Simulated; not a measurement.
Structure data:

```
Cu
1.0
     2.64567    0.00000    0.00000
     0.00000    2.64567    0.00000
     0.00000    0.00000    3.65246
Cu
2
Direct
  0.00000 0.00000 0.00000
  0.50000 0.50000 0.50000
```

> Characterise the structure given above.

The element is copper. It belongs to space group I4/mmm (No. 139) and has a body-centred tetragonal lattice. The cell holds two atoms. The neighbours of Cu are twelve Cu in a cuboctahedral arrangement at 2.61 to 2.65 Å. The bonds build a three-dimensional framework.

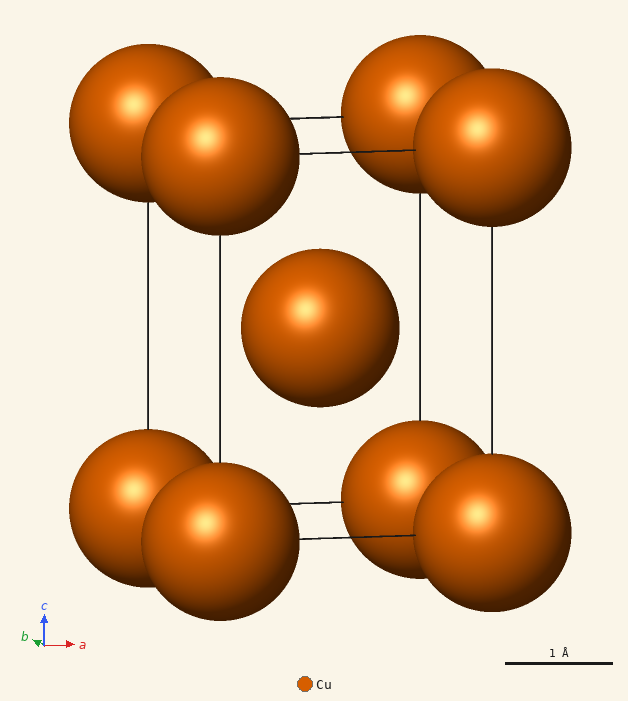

Shown here is a spheres-only view of the crystal, taken slightly off an axis. Thin lines show the conventional unit cell, with boundary atoms drawn in all their periodic places. Colours: copper orange.

The cell started as a structure as deposited in the Crystallography Open Database. The cell was then strained or its atoms displaced on purpose. The program was used for an electronic-structure calculation on it.

At this level of theory the cell isn't at rest (stretched, at -15 GPa), so its distances can differ from those at equilibrium, the more so the softer the solid.

Time and hardware: the PBEsol single point behind this took 11 s of wall time on 2 threads of Intel Xeon Platinum 8259CL (Skylake/Cascade Lake), with a peak memory of 0.62 GiB. The host was shared, so the time is rough. The program was a development build.
